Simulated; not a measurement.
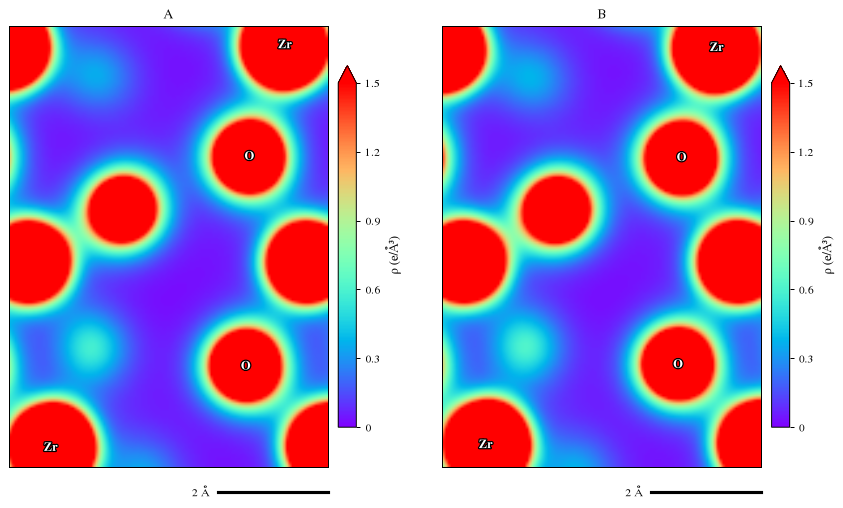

ZrO2. The valence pseudo-density of two cells that differ in size, on the (011̄) plane of each (indices in the axes of the calculation cell), at one length scale and on one colour scale; one has 11.0 and the other 11.5 Å³ an atom.

All numbers below come from Kohn-Sham DFT of a periodic cell, revPBE, built-in PAW.

The density is the valence pseudo-density of a PAW calculation; it isn't the true density close to the nuclei.

### Which is the denser cell? Describe the effect of the change.

Panel B is the smaller cell, by 4 % in volume. From the larger cell to the smaller, Zr–O goes from 2.14 to 2.11 Å, and the density at its midpoint from 0.61 to 0.66 e/Å³; the pressure goes from 13 to 25 GPa; the Kohn–Sham gap goes from 3.8 eV to 4.0 eV.

Cost: of two timed runs behind this (revPBE single point; inputs of 12 atoms), the shorter needed 14 s of wall time and the longer 15 s, on 2 threads of Arm Neoverse V1. The hosts were shared, so the times are rough. The program was a development build.
